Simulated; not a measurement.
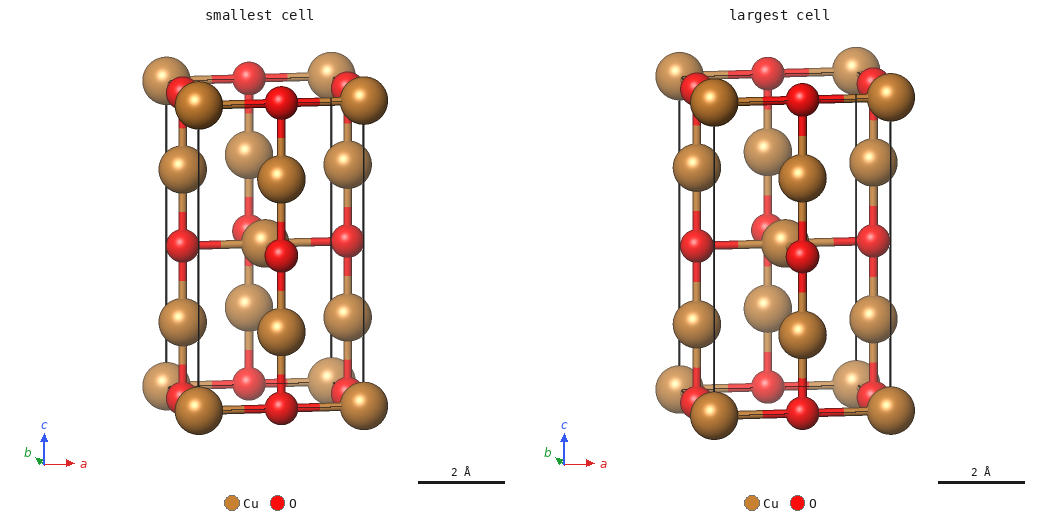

Cu3O2, space group I4/mmm (No. 139), relaxed (cell and atoms, zero pressure) with six functionals; the smallest and the largest of the relaxed conventional cells are drawn to one scale (sticks follow a distance rule). The start was a structure listed in the Materials Project. It needn't be the stable form of this composition.

Alike in all runs: unnamed code; potentials built-in PAW; cutoff 420 eV; k mesh 9 × 9 × 9 on the run's cell of 5 atoms; occupations fermi-dirac, width 0.05 eV; no spin polarisation; no spin-orbit coupling. All runs are metallic.

| level | volume (Å³/atom) | a (Å) | c (Å) |
| --- | --- | --- | --- |
| RPBE | ? | ? | ? |
| LDA | 10.98 | 3.910 | 7.182 |
| revPBE | 12.53 | 4.121 | 7.379 |
| PBE | 12.14 | 4.067 | 7.340 |
| PBEsol | 11.44 | 3.970 | 7.261 |
| BLYP | 12.90 | 4.184 | 7.369 |

What does RPBE give?

Volume 12.69 Å³/atom; a 4.142 Å; c 7.394 Å. That is between revPBE and BLYP in volume.

Order the levels by the relaxed volume, smallest first.

LDA (10.98 Å³/atom), PBEsol (11.44 Å³/atom), PBE (12.14 Å³/atom), revPBE (12.53 Å³/atom), RPBE (12.69 Å³/atom), BLYP (12.90 Å³/atom). Rows within a few tenths of a per cent can't be told apart.

Caveat: the plane-wave basis is chosen anew once the cell has moved, so the energies of steps on either side of that aren't comparable; an odd number of electrons without spin polarisation forces a metal, and a magnetic or distorted state may lie lower; the run has no spin polarisation, which matters if the crystal is magnetic.

Wall time of the runs with 5 atoms in the input: PBE cell relaxation, 45 s; PBEsol cell relaxation, 45 s; revPBE cell relaxation, 48 s; RPBE cell relaxation, 48 s; LDA cell relaxation, 58 s; BLYP cell relaxation, 62 s. They ran on 2 threads of Arm Neoverse V1. The times give a sense of scale, and aren't a controlled comparison. The hosts were shared, so the times are rough. The program was a development build.
